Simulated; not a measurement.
The structure in question:

```cif
data_structure
_symmetry_space_group_name_H-M 'P 1'
_symmetry_Int_Tables_number 1
_cell_length_a 4.5381
_cell_length_b 4.5381
_cell_length_c 4.5380
_cell_angle_alpha 90.000
_cell_angle_beta 90.000
_cell_angle_gamma 89.427
_cell_volume 93.45
loop_
_atom_site_label
_atom_site_type_symbol
_atom_site_fract_x
_atom_site_fract_y
_atom_site_fract_z
_atom_site_occupancy
P1 P 0.75000 0.25000 0.25000 1
P2 P 0.25000 0.75000 0.25000 1
P3 P 0.25000 0.25000 0.75000 1
B1 B 0.00000 0.00000 0.00000 1
P4 P 0.75000 0.75000 0.75000 1
B2 B 0.50000 0.50000 0.00000 1
B3 B 0.50000 0.00000 0.50000 1
B4 B 0.00000 0.50000 0.50000 1
```

Q: What would you see if this were drawn?

A: The solid is BP. Strictly the space group is Imm2 (No. 44, within 0.01 Å). It is a distorted form of a face-centred cubic structure, space group F-43m (No. 216) within 0.25 Å: zinc blende (sphalerite type). Content of the cell: 4 B, 4 P (Z = 4). The coordination shell of P holds four B in a tetrahedral arrangement at 1.96 to 1.97 Å. The coordination shell of B holds four P in a tetrahedral arrangement at 1.96 to 1.97 Å. The bonds build a three-dimensional framework.

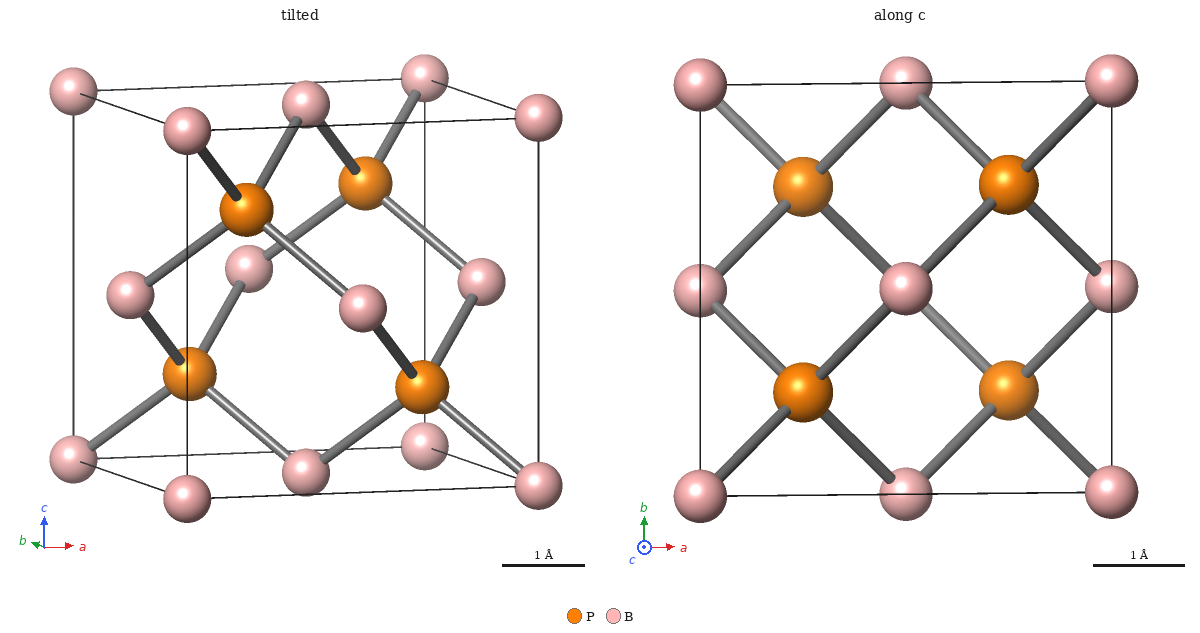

An orthographic ball-and-stick view of the structure, slightly off an axis and along the c axis. The parallelepiped is the drawn cell (a repeat of the simulation cell).

The structure was taken from a structure as deposited in the Crystallography Open Database. The cell was then strained or its atoms displaced on purpose. It went into a calculation with the program.

Timing: the run behind this (2 atoms in its input) took 12 s on one thread (processor not recorded). The program was a development build.
